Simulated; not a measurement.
Take the following structure.

```
CELL_PARAMETERS angstrom
3.27115 0.00000 0.00000
-1.63558 2.83290 0.00000
0.00000 0.00000 13.72067
ATOMIC_POSITIONS crystal
W 0.66667 0.33333 0.24089
W 0.33333 0.66667 0.75911
Se 0.66667 0.33333 0.63711
Se 0.33333 0.66667 0.11889
Se 0.66667 0.33333 0.88111
Se 0.33333 0.66667 0.36289
```

Q: Give a crystallographic description of this input.

A: Its composition is WSe$_{2}$. Its lattice is primitive hexagonal, its space group P-3m1 (No. 164). With Z = 2, the cell contains 2 W, 4 Se. About every W there are six Se in a trigonal prismatic arrangement at 2.52 Å. Around each Se lie three W in a trigonal pyramidal arrangement at 2.52 Å. Some metal-metal contacts may not be counted. The contacts within bonding distance build WSe2 layers parallel to (001).

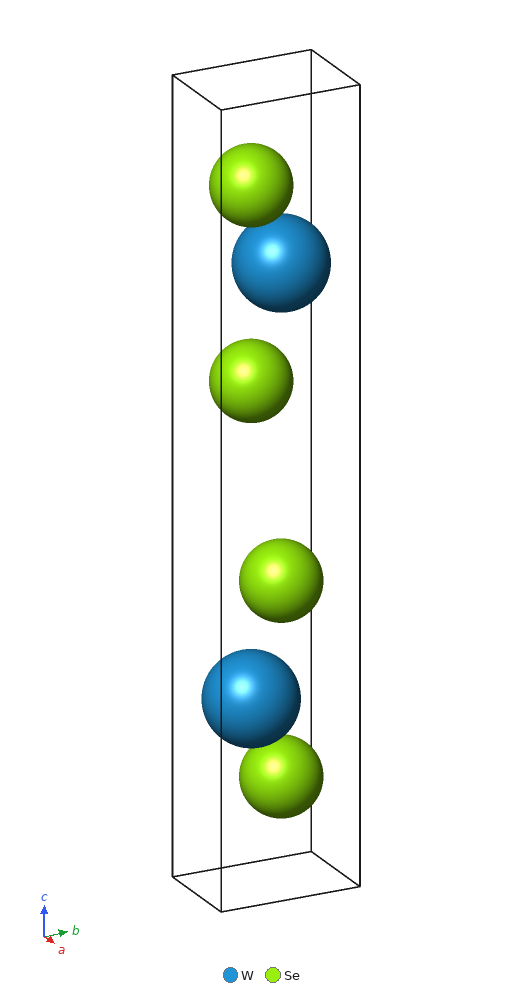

This spheres-only model is shown slightly off an axis. The box is the conventional unit cell; atoms on or close to its faces, edges and corners are drawn wherever they repeat.

Provenance: a structure as deposited in the Crystallography Open Database. The crystal was then opened or pressed together across a cut. It was run through an electronic-structure code as a DFT input.

Time and hardware: the PBEsol single point behind this (6 atoms in its input) took 6.9 s of wall time on 2 threads of AMD EPYC 7R43 (Zen 3), with a peak memory of 0.53 GiB. Command: `dft run input.yaml --threads 2 --pin off --max-ram 5120MiB --backend cpu --events-out ev --progress --plain --runs-dir out`. The host was shared, so the time is rough. The program was a development build.
